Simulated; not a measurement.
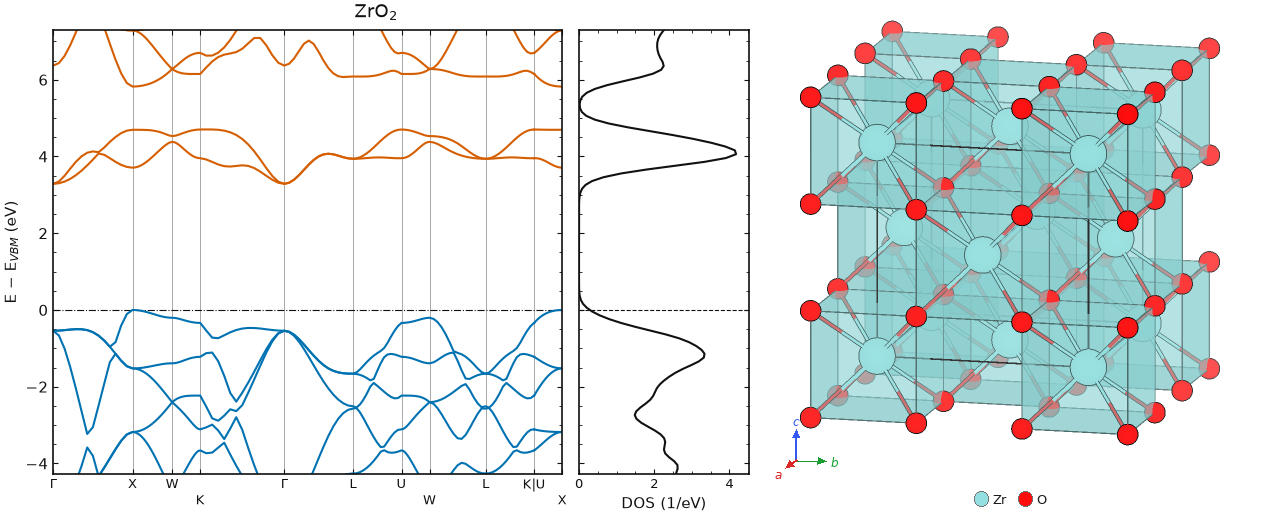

Band structure and density of states, beside the structure. Energies are counted from the top of the valence band. The DOS curve is built from the levels of the k mesh with Gaussians 0.55 eV wide, which also blur the band edges; ripples of that width can come from the mesh.

Calculation on fluorite-type ZrO₂, space group Fm-3m (No. 225), 3 atoms in the primitive cell; cubic a = 5.090 Å.

PBEsol, built-in PAW, no spin polarisation, no spin-orbit coupling, 9×9×9 k mesh, 420 eV cutoff, Fermi-Dirac smearing of 0.05 eV.

**Read off the fundamental gap and say whether it is direct.**

The bands leave a gap. The gap along this path is 3.29 eV and indirect, from the valence-band top at X to the conduction-band bottom at Γ; the smallest direct gap is 3.71 eV, at X.

**What are the direct gaps at W, U and K?**

The direct gaps are 4.58 eV at W, 4.29 eV at U and 4.29 eV at K.

**Where is the tallest peak of the filled states in the window?**

Within the window shown, the tallest peak of the filled states lies 1.1 eV under the valence-band top, at about 3.3 states per eV and cell.

The PAW data sets were made with another functional. LDA, GGA and most meta-GGA functionals understate gaps. The cell is at −4 GPa in this functional. The usual form of ZrO2 is monoclinic (baddeleyite).

Cost: a run of the PBEsol band structure behind this (3 atoms in its input) took 4.1 s of wall time on one thread of Intel Xeon at 2.3 GHz. Launch command: `dft run input.yaml --threads 1 --pin off --max-ram 3584MiB --backend cpu --events-out ev --progress --plain --runs-dir out`. The host was shared, so the time is rough. The program was a development build.
